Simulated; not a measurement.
# VS2 (001): surface energy and levels, part 2 of 2

Aim: for VS2, cut the (001) surface, relax it and get its surface energy and levels.

DFT PBE+D3(BJ), scalar-relativistic, plane waves, PAW. Earlier steps stand in the parts before.

## Step 5: Relaxing the (001) slab

input.yaml reads:

```yaml
crystal:
  lattice:
    - [3.1395673892, 0.0, 0.0]
    - [-1.5697836946, 2.7189451159, 0.0]
    - [0.0, 0.0, 23.5414788068]
  atoms:
    - { symbol: S, position: [0.6666666667, 0.3333333333, 0.3185866131] }
    - { symbol: V, position: [0.0, 0.0, 0.3808917669] }
    - { symbol: S, position: [0.3333333333, 0.6666666667, 0.4431969207] }
    - { symbol: S, position: [0.6666666667, 0.3333333333, 0.5568030793] }
    - { symbol: V, position: [0.0, 0.0, 0.6191082331] }
    - { symbol: S, position: [0.3333333333, 0.6666666667, 0.6814133869] }
basis:
  ecutwfc: 420
kpoints:
  mp_grid: { grid: [12, 12, 1] }
hamiltonian:
  xc: pbe
  dispersion: d3bj
scf:
  occupations: { method: gaussian, width: 0.1 }
output:
  forces: true
  eigenvalues: true
  write_density: true
  write_potential: true
  elf: true
  volumetric_format: npy
relax:
  adjacent_minimum: "off"
  f_tol: 0.02
  max_steps: 60
efield:
  axis: 3
  dipole_correction: true
```

Command:

```bash
$ dft run input.yaml --threads 1 --pin off --max-ram 2560MiB --backend cpu --events-out ev --progress --plain --runs-dir out
```

Output:

```text
Warning: RAYON_NUM_THREADS=1 ignored (pool sized by the plan → 1); use --threads N
Engine: dft, aarch64-unknown-linux-gnu
Pseudopotentials: kind: paw
Pseudopotential: S, paw, valence charge 6, recommended cutoff 420 eV (normal), S.paw
Pseudopotential: V, paw, valence charge 13, recommended cutoff 420 eV (normal), V.paw
Functional definition: PBE
  parameter kappa = 0.804
  parameter beta = 0.06672455060314922
  exchange = pbe_x(kappa = kappa, mu = beta*pi^2/3)
  correlation = pbe_c(beta = beta)
Crystal: 6 atoms, lattice volume = 200.957 Å³
Basis set: ecut = 420 eV, 3883 PW (Γ), exchange–correlation on 48×48×320 points (8 copies of the dense FFT grid, shifted against one another)
Bands: 31, of which v1, the nominal top of the filled ones, is band 25 counted from 1 (24 counted from 0)
Symmetry: 6 space group operations
k-points: 19 of 144 (time reversal used)
Non-local potential: S, projectors of the file, l = 0: 2, l = 1: 2, l = 2: 2
Non-local potential: V, projectors of the file, l = 0: 3, l = 1: 2, l = 2: 3, l = 3: 1
PAW form: soft (Blöchl's): semilocal exchange-correlation on the pseudo side does not see the compensation charge
PAW one-centre angular grid: S, 110 points (default); XC on 64 Gauss nodes
PAW one-centre angular grid: V, 590 points (default); XC on 64 Gauss nodes
Initial density: superposition of atomic densities (neutral atoms: chi_scale 0, normalization atom), corrected by the library's trained network
Initial wavefunctions: pseudopotential atomic-orbital guess
Functional: x = pbe(κ = 0.804, μ = 0.2195149727645171), c = pbe(β = 0.06672455060314922)
SCF iter   1: F=—  HF=-9440.384690 eV  |F-HF|=—  |Δ(HF+E_count)|=         —  Δρ=3.23e-3  dr2=3.49e-2  ethr=1.77e-3  p=0.000 e·Å  D=4.48e-14 V/Å  ΔV_dip=-0.00 eV  dr2_dipole=3.62e-7  V_vac-E_F(+/−)=5.44/5.44 eV  ⟨swp⟩=8.1  Hψ=2856  notcnv=0
efield: sawtooth ramp at fractional position 0.9500 (placed from the atoms, in the widest stretch of the axis that holds none; the zero of the levels goes with the place), width 0.1000; the density the first Hamiltonian is built on has a dipole p = 0.000 e·Å; the dipole correction subtracts the counter field D = 4.48e-14 V/Å, which shifts the + side's vacuum level by -0.00 eV against the − side's; the planar-averaged density in the ramp window peaks in size at 6.6e-5 e/Å³
preconditioner: auto → LDOS  [metal: Δε(μ)=0.035 eV  Ē_g=6.751 eV  σ=0.100 eV  W_gap=0.20  n_scr=16 (ndim 8)  ℏωp=15.3 eV  f_vac=0.497  D(μ)=4.24/eV (n_scr^D=14)  β→1.0]
SCF iter   2: F=—  HF=-9440.387995 eV  |F-HF|=—  |Δ(HF+E_count)|=   3.31e-3  Δρ=2.36e-3  dr2=1.45e-2  ethr=6.99e-5  p=-0.000 e·Å  D=-5.35e-6 V/Å  ΔV_dip=0.00 eV  dr2_dipole=1.09e-7  V_vac-E_F(+/−)=5.56/5.56 eV  ⟨swp⟩=2.7  Hψ=1362  notcnv=0  defer=18
SCF iter   3: F=—  HF=-9440.384597 eV  |F-HF|=—  |Δ(HF+E_count)|=   3.40e-3  Δρ=9.10e-4  dr2=1.75e-3  ethr=2.90e-5  p=-0.000 e·Å  D=-5.87e-7 V/Å  ΔV_dip=0.00 eV  dr2_dipole=5.24e-8  V_vac-E_F(+/−)=5.51/5.51 eV  ⟨swp⟩=2.5  Hψ=1079  notcnv=0  defer=18
SCF iter   4: F=—  HF=-9440.384482 eV  |F-HF|=—  |Δ(HF+E_count)|=   1.15e-4  Δρ=1.54e-4  dr2=4.72e-5  ethr=3.51e-6  p=0.000 e·Å  D=1.80e-6 V/Å  ΔV_dip=-0.00 eV  dr2_dipole=3.04e-8  V_vac-E_F(+/−)=5.51/5.51 eV  ⟨swp⟩=2.1  Hψ=849  notcnv=0  defer=18
iter 5 did not close the SCF: its close was put off for the readings that it lacked (scf_convergence_deferred on its scf_iter line)
SCF iter   5: F=-9440.384482 eV  HF=-9440.384484 eV  |F-HF|=2.59e-6  |Δ(HF+E_count)|=   2.19e-6  Δρ=4.46e-5  dr2=4.88e-6  ethr=9.44e-8  p=0.000 e·Å  D=2.80e-7 V/Å  ΔV_dip=-0.00 eV  dr2_dipole=8.95e-9  V_vac-E_F(+/−)=5.52/5.52 eV  ⟨swp⟩=2.4  Hψ=1112  notcnv=0  defer=18
SCF iter   6: F=-9440.384485 eV  HF=-9440.384485 eV  |F-HF|=7.10e-9  |Δ(HF+E_count)|=   1.10e-6  Δρ=8.04e-6  dr2=1.82e-7  ethr=9.76e-9  p=-0.000 e·Å  D=-1.46e-7 V/Å  ΔV_dip=0.00 eV  dr2_dipole=9.48e-10  V_vac-E_F(+/−)=5.52/5.52 eV  ⟨swp⟩=15.4  Hψ=5611  notcnv=0
SCF 1 converged in 6 iterations: F = -9440.384485 eV  dr2 = 1.82e-7
relax step   1: F+E_penalty+E_count = -9440.38448542 eV  Δ(F+E_penalty+E_count) = +0.000e0 eV  max|allowed force component| = 3.002e-1 eV/Å  Δτ_max = 0.0000 Å  (6 SCF iters, dr2 threshold 1.00e-5 eV, accepted)
Initial density: handed on by an earlier stage of this run
Initial wavefunctions: those handed on with the density
iter 1 solved again at ethr=3.94e-5 eV; its pass at ethr=3.10e-3 eV (dr2=1.97e-2 eV) is discarded
SCF iter   1: F=—  HF=-9440.392572 eV  |F-HF|=—  |Δ(HF+E_count)|=         —  Δρ=2.80e-3  dr2=2.01e-2  ethr=3.94e-5  p=-0.000 e·Å  D=-1.46e-7 V/Å  ΔV_dip=0.00 eV  dr2_dipole=1.03e-9  V_vac-E_F(+/−)=5.51/5.51 eV  ⟨swp⟩=2.0  Hψ=2253  notcnv=0  defer=18
efield: sawtooth ramp at fractional position 0.9500 (handed on by an earlier solve), width 0.1000; the density the first Hamiltonian is built on has a dipole p = -0.000 e·Å; the dipole correction subtracts the counter field D = -1.46e-7 V/Å, which shifts the + side's vacuum level by +0.00 eV against the − side's; the planar-averaged density in the ramp window peaks in size at 3.0e-6 e/Å³
preconditioner: auto → LDOS  [metal: Δε(μ)=0.057 eV  Ē_g=6.752 eV  σ=0.100 eV  W_gap=0.31  n_scr=16 (ndim 8)  ℏωp=15.3 eV  f_vac=0.494  D(μ)=4.02/eV (n_scr^D=14)  β→1.0]
SCF iter   2: F=—  HF=-9440.390282 eV  |F-HF|=—  |Δ(HF+E_count)|=   2.29e-3  Δρ=1.18e-3  dr2=3.85e-3  ethr=3.94e-5  p=0.000 e·Å  D=1.40e-6 V/Å  ΔV_dip=-0.00 eV  dr2_dipole=2.42e-10  V_vac-E_F(+/−)=5.53/5.53 eV  ⟨swp⟩=2.0  Hψ=1007  notcnv=0  defer=18
SCF iter   3: F=—  HF=-9440.389431 eV  |F-HF|=—  |Δ(HF+E_count)|=   8.51e-4  Δρ=3.40e-4  dr2=3.70e-4  ethr=7.70e-6  p=-0.000 e·Å  D=-4.70e-8 V/Å  ΔV_dip=0.00 eV  dr2_dipole=2.78e-11  V_vac-E_F(+/−)=5.52/5.52 eV  ⟨swp⟩=2.1  Hψ=1023  notcnv=0  defer=18
SCF iter   4: F=—  HF=-9440.389394 eV  |F-HF|=—  |Δ(HF+E_count)|=   3.77e-5  Δρ=8.71e-5  dr2=1.93e-5  ethr=7.40e-7  p=0.000 e·Å  D=3.69e-9 V/Å  ΔV_dip=-0.00 eV  dr2_dipole=2.81e-12  V_vac-E_F(+/−)=5.52/5.52 eV  ⟨swp⟩=2.5  Hψ=974  notcnv=0  defer=18
SCF iter   5: F=-9440.389392 eV  HF=-9440.389392 eV  |F-HF|=6.17e-8  |Δ(HF+E_count)|=   1.80e-6  Δρ=1.62e-5  dr2=7.96e-7  ethr=1.13e-8  p=0.000 e·Å  D=2.87e-8 V/Å  ΔV_dip=-0.00 eV  dr2_dipole=5.00e-12  V_vac-E_F(+/−)=5.52/5.52 eV  ⟨swp⟩=18.5  Hψ=6350  notcnv=0
SCF 2 converged in 5 iterations: F = -9440.389392 eV  dr2 = 7.96e-7
relax step   2: F+E_penalty+E_count = -9440.38939184 eV  Δ(F+E_penalty+E_count) = -4.906e-3 eV  max|allowed force component| = 8.671e-2 eV/Å  Δτ_max = 0.0463 Å  (5 SCF iters, dr2 threshold 5.63e-6 eV, accepted)
SCF iter   1: F=—  HF=-9440.392191 eV  |F-HF|=—  |Δ(HF+E_count)|=         —  Δρ=2.03e-3  dr2=1.14e-2  ethr=1.54e-4  p=0.000 e·Å  D=2.87e-8 V/Å  ΔV_dip=-0.00 eV  dr2_dipole=5.66e-15  V_vac-E_F(+/−)=5.52/5.52 eV  ⟨swp⟩=2.9  Hψ=1433  notcnv=0  defer=18
efield: sawtooth ramp at fractional position 0.9500 (handed on by an earlier solve), width 0.1000; the density the first Hamiltonian is built on has a dipole p = 0.000 e·Å; the dipole correction subtracts the counter field D = 2.87e-8 V/Å, which shifts the + side's vacuum level by -0.00 eV against the − side's; the planar-averaged density in the ramp window peaks in size at 2.4e-6 e/Å³
preconditioner: auto → LDOS  [metal: Δε(μ)=0.056 eV  Ē_g=6.747 eV  σ=0.100 eV  W_gap=0.31  n_scr=16 (ndim 8)  ℏωp=15.3 eV  f_vac=0.496  D(μ)=4.10/eV (n_scr^D=14)  β→1.0]
SCF iter   2: F=—  HF=-9440.390611 eV  |F-HF|=—  |Δ(HF+E_count)|=   1.58e-3  Δρ=9.16e-4  dr2=2.17e-3  ethr=2.27e-5  p=0.000 e·Å  D=3.56e-7 V/Å  ΔV_dip=-0.00 eV  dr2_dipole=2.31e-10  V_vac-E_F(+/−)=5.52/5.52 eV  ⟨swp⟩=3.0  Hψ=1300  notcnv=0  defer=18
SCF iter   3: F=—  HF=-9440.390114 eV  |F-HF|=—  |Δ(HF+E_count)|=   4.97e-4  Δρ=1.57e-4  dr2=1.10e-4  ethr=4.33e-6  p=-0.000 e·Å  D=-1.66e-8 V/Å  ΔV_dip=0.00 eV  dr2_dipole=1.07e-12  V_vac-E_F(+/−)=5.52/5.52 eV  ⟨swp⟩=2.1  Hψ=1018  notcnv=0  defer=18
SCF iter   4: F=—  HF=-9440.390157 eV  |F-HF|=—  |Δ(HF+E_count)|=   4.31e-5  Δρ=4.61e-5  dr2=4.94e-6  ethr=2.20e-7  p=-0.000 e·Å  D=-4.60e-9 V/Å  ΔV_dip=0.00 eV  dr2_dipole=8.48e-13  V_vac-E_F(+/−)=5.52/5.52 eV  ⟨swp⟩=2.0  Hψ=896  notcnv=0  defer=18
SCF iter   5: F=—  HF=-9440.390157 eV  |F-HF|=—  |Δ(HF+E_count)|=   2.13e-7  Δρ=9.67e-6  dr2=4.88e-7  ethr=9.40e-10  p=0.000 e·Å  D=1.63e-8 V/Å  ΔV_dip=-0.00 eV  dr2_dipole=1.59e-13  V_vac-E_F(+/−)=5.52/5.52 eV  ⟨swp⟩=17.9  Hψ=5755  notcnv=0
SCF iter   6: F=-9440.390158 eV  HF=-9440.390157 eV  |F-HF|=8.51e-8  |Δ(HF+E_count)|=   2.91e-7  Δρ=2.58e-6  dr2=1.86e-8  ethr=9.40e-10  p=-0.000 e·Å  D=-2.49e-9 V/Å  ΔV_dip=0.00 eV  dr2_dipole=3.28e-15  V_vac-E_F(+/−)=5.52/5.52 eV  ⟨swp⟩=10.1  Hψ=4293  notcnv=0
SCF 3 converged in 6 iterations: F = -9440.390158 eV  dr2 = 1.86e-8
relax step   3: F+E_penalty+E_count = -9440.39015753 eV  Δ(F+E_penalty+E_count) = -7.657e-4 eV  max|allowed force component| = 2.445e-2 eV/Å  Δτ_max = 0.0260 Å  (6 SCF iters, dr2 threshold 4.70e-7 eV, accepted)
SCF iter   1: F=—  HF=-9440.390187 eV  |F-HF|=—  |Δ(HF+E_count)|=         —  Δρ=1.98e-4  dr2=9.67e-5  ethr=2.89e-6  p=-0.000 e·Å  D=-2.49e-9 V/Å  ΔV_dip=0.00 eV  dr2_dipole=7.17e-13  V_vac-E_F(+/−)=5.53/5.53 eV  ⟨swp⟩=2.0  Hψ=1217  notcnv=0
efield: sawtooth ramp at fractional position 0.9500 (handed on by an earlier solve), width 0.1000; the density the first Hamiltonian is built on has a dipole p = -0.000 e·Å; the dipole correction subtracts the counter field D = -2.49e-9 V/Å, which shifts the + side's vacuum level by +0.00 eV against the − side's; the planar-averaged density in the ramp window peaks in size at 2.3e-6 e/Å³
preconditioner: auto → LDOS  [metal: Δε(μ)=0.054 eV  Ē_g=6.747 eV  σ=0.100 eV  W_gap=0.30  n_scr=16 (ndim 8)  ℏωp=15.3 eV  f_vac=0.496  D(μ)=4.08/eV (n_scr^D=14)  β→1.0]
SCF iter   2: F=—  HF=-9440.390210 eV  |F-HF|=—  |Δ(HF+E_count)|=   2.26e-5  Δρ=7.95e-5  dr2=1.39e-5  ethr=1.93e-7  p=-0.000 e·Å  D=-3.66e-8 V/Å  ΔV_dip=0.00 eV  dr2_dipole=1.36e-13  V_vac-E_F(+/−)=5.52/5.52 eV  ⟨swp⟩=2.9  Hψ=1332  notcnv=0
SCF iter   3: F=—  HF=-9440.390207 eV  |F-HF|=—  |Δ(HF+E_count)|=   2.75e-6  Δρ=1.68e-5  dr2=6.67e-7  ethr=2.77e-8  p=0.000 e·Å  D=1.09e-8 V/Å  ΔV_dip=-0.00 eV  dr2_dipole=4.17e-14  V_vac-E_F(+/−)=5.52/5.52 eV  ⟨swp⟩=2.0  Hψ=1005  notcnv=0
SCF iter   4: F=-9440.390207 eV  HF=-9440.390207 eV  |F-HF|=2.15e-8  |Δ(HF+E_count)|=   5.82e-8  Δρ=2.90e-6  dr2=6.37e-8  ethr=2.00e-10  p=0.000 e·Å  D=8.23e-9 V/Å  ΔV_dip=-0.00 eV  dr2_dipole=3.16e-14  V_vac-E_F(+/−)=5.52/5.52 eV  ⟨swp⟩=14.9  Hψ=5038  notcnv=0
SCF 4 converged in 4 iterations: F = -9440.390207 eV  dr2 = 6.37e-8
relax step   4: F+E_penalty+E_count = -9440.39020712 eV  Δ(F+E_penalty+E_count) = -4.959e-5 eV  max|allowed force component| = 1.041e-3 eV/Å  Δτ_max = 0.0037 Å  (4 SCF iters, accepted)
WARN: The output density's exchange-correlation potential varies sharply where the density is thin. Do not read a vacuum level from v_tot or v_xc, or from such a field of the output density. On a cell that repeats whose density bears no net charge and no dipole along the vacuum's axis use v_es (v_loc + v_h of the components); under efield.dipole_correction with no amplitude use v_es + v_field, which holds any external_charges[].barrier, or the levels of the report's work_function block, which leave it out; under a non-zero efield.amplitude the vacuum is tilted and has no level; on a cell that repeats and bears such a dipole with no correction it is tilted too, and efield.dipole_correction with no amplitude gives each side of its ramp a level where efield: is served; in a cell that repeats whose density bears a net charge (total_charge, or a fill off its count) it is curved and has none; of a slab under crystal.periodic whose density bears no net charge use v_es, which has a level on each side, short of where the two are joined; of another it falls or rises all the way out and has none; of a slab beside external_charges read slab_vacuum_level instead, which it has where they leave it neutral. The grid or the basis barely resolves most such structure, and the values can differ between equally converged runs; as a rule a tighter scf.convergence.dr2_threshold does not remove it. Where the density itself ripples (under the LDA too) a higher basis.ecutwfc lessens it. The files hold the spikes' plane waves up to the density's cutoff. Files: v_tot_of_output_density and the like, and their columns of v_z.tsv (output.write_potential); v_xc_of_output_density and the like, and their columns of v_comp_z.tsv (output.write_potential_components). Measured: with its Gaussian average of σ = 0.25 Å subtracted twice, the exchange-correlation potential is over 0.1 eV at 1 of the grid points where the equally averaged density (valence and model cores) is under 1e-3 e/Å³, and 0.113 eV at the most among them, at an averaged density of 4.6e-9 e/Å³. The input density's (outcome.potential() and, of a run that writes arrays, v_tot and v_xc) is over 0.1 eV, so measured, at 106 points of its own thin density, 0.126 eV at the most. See output.write_potential in the manual, Limitations
SCF converged after 4 iterations
Free energy (F): -9440.390207 eV
Harris-Foulkes:  -9440.390207 eV  (|F-HF|=2.15e-8)
Internal energy: -9440.369809 eV  (E = F + TS)
E sigma→0 (E₀):  -9440.380008 eV
Entropy (-TS):   -0.020398 eV (-3.400 meV/atom)
Fermi energy:    2.014631 eV
Dipole field:    D = 0.000000 V/Å  (p = 0.000000 e·Å, saw-weighted, corrected)
Work function:   Φ+ = 5.5249 eV   Φ− = 5.5249 eV
Levels:          The Fermi level and band energies are counted from a zero that moves with the ramp; work functions are not
--- Per-component energies (eV) ---
  E_band       = -806.652160
  E_kinetic    = 1102.658842
  E_local      = -35430.814487  (includes V_loc(G=0)·N_el)
  E_nonlocal   = 20.056556
  E_hartree    = 17298.409687
  E_xc         = -651.096580
  E_vxc        = -682.944374  (∫ρ·V_xc dr)
  E_paw        = -4624.892033  (= ΣΔE_a)
  E_vpaw       = -412.451009  (= ΣTr[D̂ρ^β])
  E_aug_tail   = 0.000525  (compensation charges beyond the density's cutoff)
  E_efield     = 0.000000  (sawtooth field / dipole correction)
  E_vefield    = 0.000000  (∫n·V_field dr)
  E_ewald      = 12847.506172
  E_disp       = -2.198491  (pairwise vdW)
  E_smearing   = -0.020398  (= −TS)
  E_closure    = -0.000000  (closes the sum)
  Σ components = -9440.390207   (vs F -9440.390207, Δ=0.00e0)
--- Forces (eV/Å), atoms counted from 1 ---
  atom   1  S     -0.00000000     0.00000000    -0.00012762
  atom   2  V      0.00000000    -0.00000000    -0.00104057
  atom   3  S      0.00000000     0.00000000     0.00099430
  atom   4  S      0.00000000     0.00000000    -0.00099494
  atom   5  V     -0.00000000     0.00000000     0.00104071
  atom   6  S     -0.00000000     0.00000000     0.00012834
  max |Σ_I F_I| component: 2.08e-7 eV/Å
--- Band table (eV; the first three rows and the last of 19) ---
  k-point 0: bands = ["-62.6989", "-62.6988", "-36.5235", "-36.5235", "-36.5235", "-36.5235", "-36.4613", "-36.4613", "-12.8044", "-12.4826", "-11.5614", "-11.1960", "-4.1745", "-3.1657", "-0.8152", "-0.7635", "-0.7635", "-0.7412", "-0.7412", "0.5627", "1.9102", "1.9102", "1.9185", "1.9185", "1.9905", "2.4792", "2.4792", "2.5920", "2.5920", "2.6892", "5.3729"]
  k-point 1: bands = ["-62.6976", "-62.6976", "-36.5348", "-36.5348", "-36.5261", "-36.5261", "-36.4591", "-36.4591", "-12.6981", "-12.3764", "-11.4965", "-11.1425", "-4.0596", "-3.0584", "-1.4019", "-1.0664", "-0.7368", "-0.7072", "-0.2356", "0.7261", "1.2499", "1.3389", "1.5303", "1.5835", "1.9490", "2.2465", "2.7430", "2.7971", "2.8788", "3.0935", "5.0323"]
  k-point 2: bands = ["-62.6943", "-62.6943", "-36.5657", "-36.5657", "-36.5333", "-36.5333", "-36.4531", "-36.4531", "-12.3902", "-12.0699", "-11.3105", "-10.9912", "-3.7373", "-2.7666", "-2.0055", "-1.6247", "-0.6898", "-0.6407", "-0.1187", "0.0220", "0.1602", "0.9101", "1.0441", "1.1263", "1.8270", "2.0602", "2.9107", "3.0971", "3.1891", "3.3152", "4.5583"]
  k-point 18: bands = ["-62.6784", "-62.6784", "-36.6400", "-36.6400", "-36.6390", "-36.6390", "-36.4243", "-36.4243", "-10.2580", "-10.2580", "-10.0567", "-10.0567", "-3.1996", "-3.1996", "-3.0517", "-2.8996", "-2.8996", "-2.7269", "-1.6703", "-1.2933", "-1.1121", "-1.1121", "-0.8834", "-0.8834", "2.9053", "2.9053", "3.0186", "3.0241", "3.1799", "3.1799", "4.6661"]
--- Relaxed structure (4 steps of the walk, 4 accepted, 0 SCFs on fresh bases) ---
  F+E_penalty+E_count = -9440.39020712 eV   max|allowed force component| = 1.041e-3 eV/Å
  atoms:
    - { symbol: S, position: [0.6666666666666666, 0.3333333333333333, 0.31741623690440224] }
    - { symbol: V, position: [-1.7220378449764775e-19, -1.5740826454351089e-35, 0.3805814826082565] }
    - { symbol: S, position: [0.3333333333333333, 0.6666666666666666, 0.44257412402982654] }
    - { symbol: S, position: [0.6666666666666666, 0.3333333333333333, 0.5574258770839184] }
    - { symbol: V, position: [1.7220399622726998e-19, 7.870413227175545e-35, 0.619418517773247] }
    - { symbol: S, position: [0.3333333333333333, 0.6666666666666666, 0.6825837616003492] }
```

Wall time 39 s (1 thread of Arm Neoverse V2, shared host); peak memory 0.43 GiB.

Step by step:

```csv
step,energy from step 1 (eV/cell),largest force component (eV/Å)
1,0.0000,0.3002
2,-0.0049,0.0867
3,-0.0057,0.0244
4,-0.0057,0.0010
```

Step 1 is the start.

Read from this run: work function 5.52 eV.

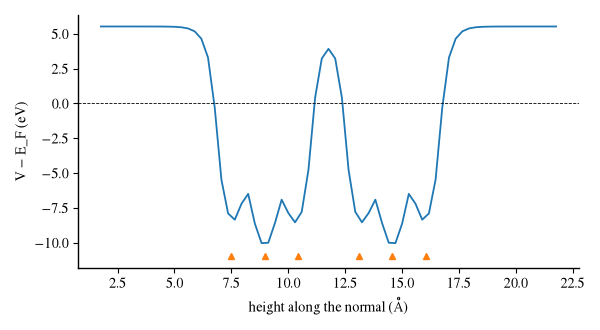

Plane-averaged electrostatic potential energy of an electron across the slab, counted from the Fermi level; triangles mark the atomic planes. The flat parts are the vacuum levels.

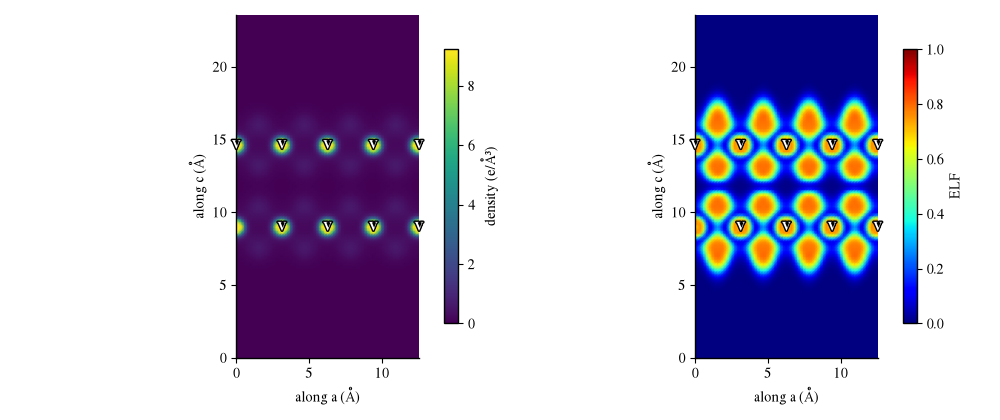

Density (left) and ELF (right) in a lattice plane of the grid's cell (edges 3.14 and 23.54 Å, at 0.000 of the third edge), which holds V. Only atoms in the plane are labelled; the density scale stops at 9.23 e/Å³. Both are smooth fields of the valence electrons: close to the nuclei they are not physical.

Outside the cores ELF peaks at 0.95 beside S, off the lines to its neighbours, 0.9 Å from S; 0.93 in the shell around S, 0.8 Å from S; 0.86 on the S–V line, 0.8 Å from S.

## Step 6: Surface energy and levels of (001)

The surface energy is (E_slab − N·E_bulk) / 2A, with N = 6 atoms and A = 8.54 Å².

|  | as cut | relaxed |
| --- | --- | --- |
| surface energy, mean of both faces | 0.32 J/m² | 0.32 J/m² |
| work function | 5.52 eV | 5.52 eV |
| dipole along +c (e·Å/cell) | 0.000 | 0.000 |

How the layers moved (bottom to top):

```
plane  atoms  spacing to the next, as cut (Å)  relaxed (Å)  change (%)  rumpling (Å)
    1      S                            1.467        1.487        +1.4         0.000
    2      V                            1.467        1.459        -0.5         0.000
    3      S                            2.674        2.704        +1.1         0.000
    4      S                            1.467        1.459        -0.5         0.000
    5      V                            1.467        1.487        +1.4         0.000
    6      S                                                                   0.000
```

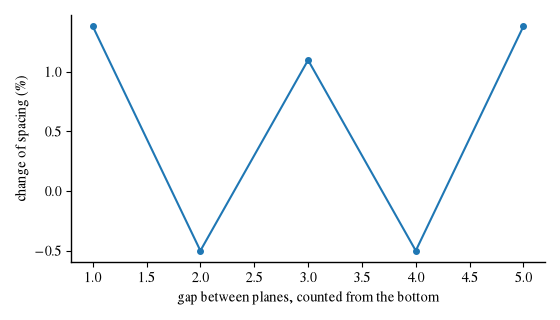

Change of each interlayer spacing on relaxation.

## Step 7: Outcome

This closing draws on all 2 parts.

```
                                quantity      value
surface energy, (001), cut with S on top  0.32 J/m²
 work function, (001), cut with S on top    5.52 eV
```

What this shows: The outermost spacing of (001) expands by 1.4 %, and relaxation gains 0.006 J/m² a face. The final runs have no spin polarisation, so no magnetic state was tried and one may lie lower.
